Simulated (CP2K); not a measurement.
# Energy of MoSe$_{2}$ along an even scaling of the cell

System: MoSe$_{2}$ (R3m, 3 atoms in the cell).
Method: Kohn-Sham DFT of a periodic cell, PBE, GTH-PBE with UZH-TZVP basis, no spin polarisation (CP2K 2026.2).

The 6 runs differ only in the geometry, by an even scaling of the cell at fixed fractional positions. The structure derives from a Materials Project entry.

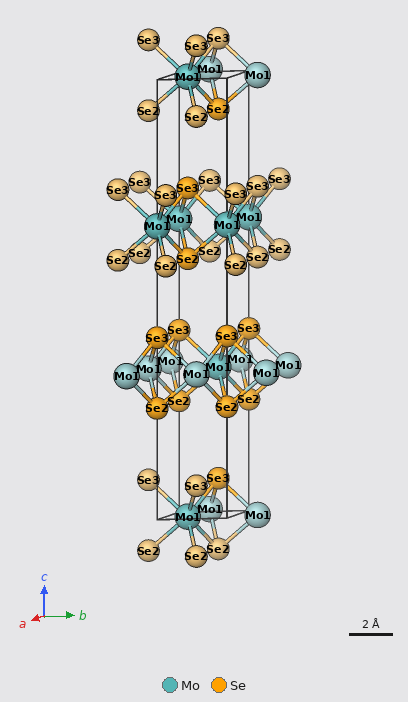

Figure 1. The structure of run 4 (ball-and-stick view of the cell 3 times as large as that of the calculation, set on its symmetry axes, seen slightly off an axis; neighbours outside the cell are drawn fainter; atoms are numbered from 1 in the order of the input).

### Input of run 4
```
&GLOBAL
  PROJECT mose2_eos
  RUN_TYPE ENERGY_FORCE
  PRINT_LEVEL LOW
&END GLOBAL
&FORCE_EVAL
  METHOD QS
  STRESS_TENSOR ANALYTICAL
  &DFT
    BASIS_SET_FILE_NAME BASIS_MOLOPT_UZH
    POTENTIAL_FILE_NAME POTENTIAL_UZH
    WFN_RESTART_FILE_NAME previous-RESTART.kp
    &MGRID
      CUTOFF 450
      REL_CUTOFF 60
      NGRIDS 5
    &END MGRID
    &QS
      METHOD GPW
      EPS_DEFAULT 1.0E-10
    &END QS
    &KPOINTS
      SCHEME MONKHORST-PACK 9 9 9
      GAMMA_CENTERED T
      SYMMETRY T
      SYMMETRY_BACKEND SPGLIB
    &END KPOINTS
    &SCF
      SCF_GUESS RESTART
      EPS_SCF 1.0E-6
      MAX_SCF 100
      ADDED_MOS 15
      CHOLESKY OFF
      EPS_EIGVAL 1.0E-7
      &DIAGONALIZATION ON
        ALGORITHM STANDARD
      &END DIAGONALIZATION
      &MIXING ON
        METHOD BROYDEN_MIXING
        ALPHA 0.4
        BETA 1.5
        NBUFFER 8
      &END MIXING
      &SMEAR ON
        METHOD FERMI_DIRAC
        ELECTRONIC_TEMPERATURE [K] 580.226
      &END SMEAR
    &END SCF
    &XC
      &XC_FUNCTIONAL
        &GGA_X_PBE
        &END GGA_X_PBE
        &GGA_C_PBE
        &END GGA_C_PBE
      &END XC_FUNCTIONAL
    &END XC
    &PRINT
      &KPOINTS ON
      &END KPOINTS
      &MULLIKEN ON
      &END MULLIKEN
      &MO ON
        ENERGIES T
        OCCUPATION_NUMBERS T
        &EACH
          QS_SCF 0
        &END EACH
        ADD_LAST NUMERIC
      &END MO
    &END PRINT
  &END DFT
  &SUBSYS
    &CELL
      A 7.1697479381 0.0000000000 0.0000000000
      B 6.3907943987 3.2500819141 0.0000000000
      C 6.3907943987 1.5316942919 2.8665214188
      PERIODIC XYZ
    &END CELL
    &COORD
      SCALED
      Mo  0.6667599600 0.6667599600 0.6667599600
      Se  0.2530624500 0.2530624500 0.2530624500
      Se  0.4138445900 0.4138445900 0.4138445900
    &END COORD
    &KIND Mo
      BASIS_SET TZVP-MOLOPT-PBE-GTH-q14
      POTENTIAL GTH-PBE-q14
    &END KIND
    &KIND Se
      BASIS_SET TZVP-MOLOPT-PBE-GTH-q6
      POTENTIAL GTH-PBE-q6
    &END KIND
    &PRINT
      &ATOMIC_COORDINATES ON
      &END ATOMIC_COORDINATES
      &CELL ON
      &END CELL
      &SYMMETRY ON
      &END SYMMETRY
    &END PRINT
  &END SUBSYS
  &PRINT
    &FORCES ON
    &END FORCES
    &STRESS_TENSOR ON
    &END STRESS_TENSOR
  &END PRINT
&END FORCE_EVAL
```

Command:
```bash
OMP_NUM_THREADS=1 cp2k.psmp -i mose2_eos.inp -o mose2_eos.out
```

Lattice vectors (Å) and fractional positions of run 4:
```
   7.169748    0.000000    0.000000
   6.390794    3.250082    0.000000
   6.390794    1.531694    2.866521
Mo  0.666760  0.666760  0.666760
Se  0.253062  0.253062  0.253062
Se  0.413845  0.413845  0.413845
```

Run 2 differs from it as follows:
```diff
-      A 7.1697479381 0.0000000000 0.0000000000
-      B 6.3907943987 3.2500819141 0.0000000000
-      C 6.3907943987 1.5316942919 2.8665214188
+      A 7.0263143348 0.0000000000 0.0000000000
+      B 6.2629440647 3.1850627581 0.0000000000
+      C 6.2629440647 1.5010521503 2.8091755401
```

### Results, with one run withheld

```tsv
run	volume per atom (Å³)	free energy per atom, from the lowest run given (meV)	pressure (GPa)	gap on the mesh (eV)
1	20.519	62.46	11.64	1.23
2	20.956	?	?	?
3	21.392	16.27	5.53	1.21
4	22.265	0.00	0.61	1.17
5	22.702	1.24	−1.48	1.15
6	23.139	7.88	−3.36	1.13
```

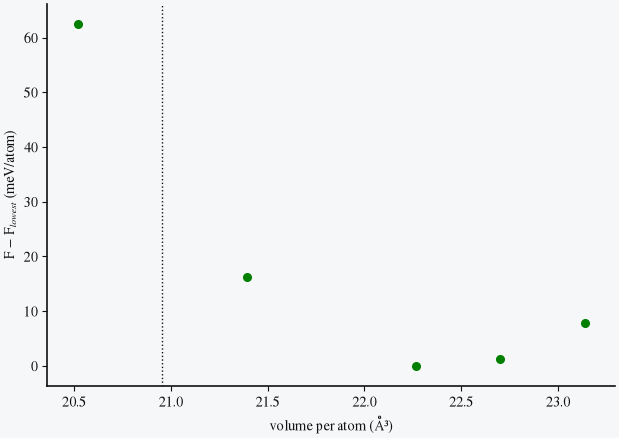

Figure 2. Free energy per atom of the runs given; the dotted line marks run 2.

What should run 2 give?

A cubic polynomial in V^(−2/3) (the Birch–Murnaghan form), fitted to the 5 runs given, misses them by under 0.01 meV per atom. With x = V^(−2/3) − 0.12748 Å⁻², it reads F = 2.5341 + 3480.4 x + 1.0985e+06 x² + 2.1493e+06 x³ (meV per atom). At run 2 it gives 35.18 meV per atom, and the run itself gives 35.21. The slope of the fit gives a pressure −dF/dV of 8.42 GPa there, and the run prints 8.42 GPa. The fit has its minimum at 22.388 Å³ per atom, where V d²F/dV² gives 110 GPa. Cell shape and fractional positions are held, so this is the stiffness under even scaling; the relaxed bulk modulus wasn't computed and can be far lower in a crystal of layers, chains or molecules like this one. The gap on the mesh goes, without turning, from 1.23 eV in run 1 to 1.13 eV in run 6; run 2 has 1.22 eV. These are gaps of this functional on this mesh, which can miss the band edges; they aren't the measured gap.

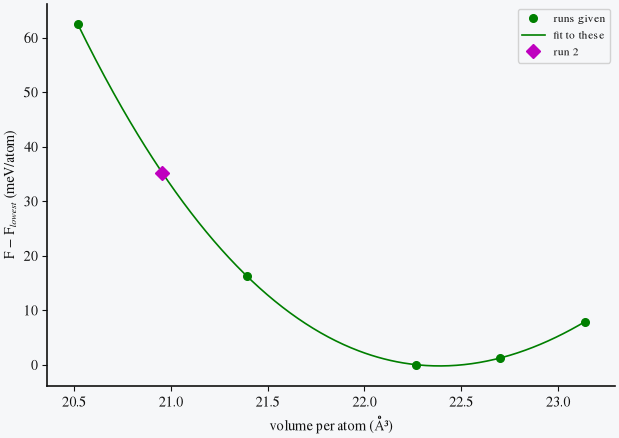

Figure 3. The fit and the withheld run.

### Some lines of the output (run 2)
```
[...]
 CELL| Volume [angstrom^3]:                                            62.867248
 CELL_REF| Volume [angstrom^3]:                                        62.867248
                        Smear method:                                FERMI_DIRAC
  Step     Update method      Time    Convergence         Total energy    Change
  Fermi energy:                                                 0.30350902746202
  Total energy:                                               -86.74713872984024
  Total energy (extrapolated to T->0):                        -86.74713872629668
 MO| E(Fermi):            0.303509 a.u.          8.258901 eV
```

Timing: 6 timed runs behind this (PBE single point; inputs of 3 atoms) took 3.6 to 4.4 min of wall time each (median 3.8 min), on one thread of Intel Xeon Platinum 8259CL (Skylake/Cascade Lake). The hosts were shared with other jobs, which can slow a run.
